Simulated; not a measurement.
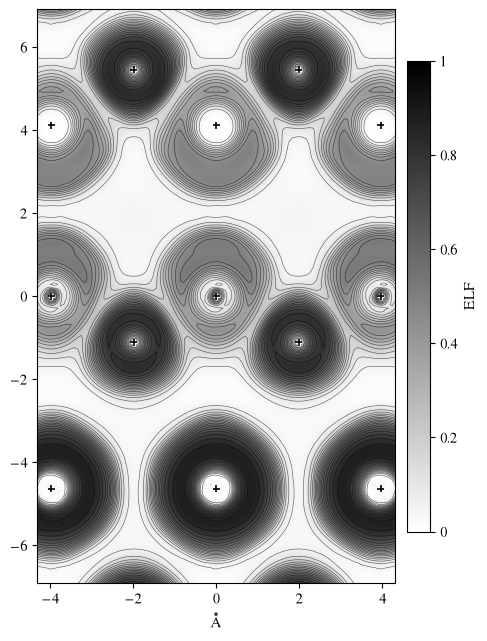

The ELF on a plane through atoms (crosses mark nuclei in the plane).

Method: DFT PBEsol, scalar-relativistic, plane waves, PAW.

Candidates:
A. BiPbBrO$_{2}$, a = 3.97 Å, b = 3.97 Å, c = 13.12 Å, α = 90.00°, β = 90.00°, γ = 90.00°. Space group I4mm; a structure from a database of computed crystals, not necessarily the ambient phase; changed on purpose from its base cell (volume × 1.03, shape and atoms relaxed).
B. MgB$_{2}$, a = 3.06 Å, b = 3.06 Å, c = 3.50 Å, α = 90.00°, β = 90.00°, γ = 120.00°. Space group P6/mmm.

Question: Which system is this?

Answer: Candidate A: BiPbBrO$_{2}$ on the (010) plane of the conventional cell, which holds Bi, Pb, Br and O. Bi–O (2.27 Å): the ELF peaks at about 0.80 in the valence shell of O, 0.6 Å from its nucleus, and drops to about 0.25 between the two atoms: no shared electron pair shows on this line. Pb–O (2.39 Å): the ELF is about 0.15 at the midpoint; no shared electron pair shows on this line.

Time and hardware: of two timed runs behind this (inputs of 3 to 5 atoms), the shorter needed 10 s of wall time and the longer 4.6 min, on 1 to 2 threads of Intel Xeon Platinum 8559C (Emerald Rapids) or Intel Xeon at 2.5 GHz (Skylake/Cascade Lake). The hosts were shared with other jobs. The program was a development build.
